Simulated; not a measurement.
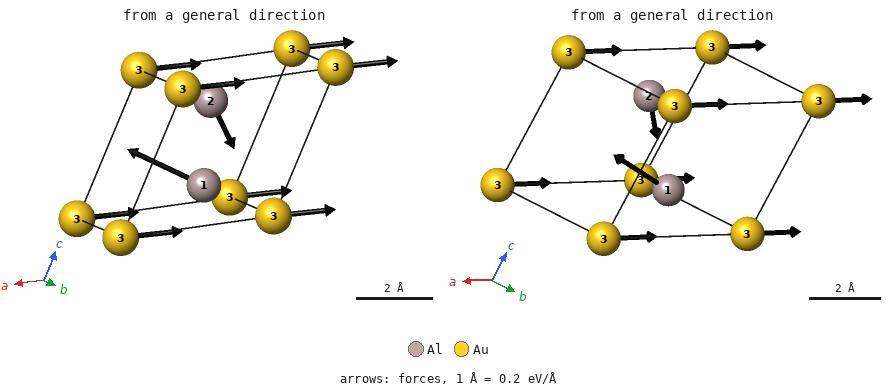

The image is a spheres-only drawing of a crystal, viewed from two general directions. The cell (the run's own, in a reduced setting) is outlined; an atom on or near a face, edge or corner is repeated at each equivalent position. The arrows are the computed forces on the atoms.

System: Al₂Au. Setup: unnamed code, DFT PBEsol, scalar-relativistic, plane waves, PAW; wavefunction cutoff 420 eV, k-points about 0.18 Å⁻¹ apart, Gaussian smearing of 0.1 eV, no spin polarisation.

> Is the structure at rest?

No. The atoms still feel forces of up to about 0.36 eV/Å, far above a usual threshold of 0.01 to 0.03 eV/Å.

> Which atom is furthest from force balance?

Al1, about 0.36 eV/Å.

> What is the average force on each element?

Mean magnitudes: about Al 0.28 eV/Å, Au 0.24 eV/Å.

Its origin is a structure as deposited in the Crystallography Open Database. The cell was then strained or its atoms displaced on purpose. An electronic-structure calculation with the program was run on it.

Time and hardware: the PBEsol single point behind this (3 atoms in its input) took 16 s of wall time on one thread (processor not recorded). The program was a development build.
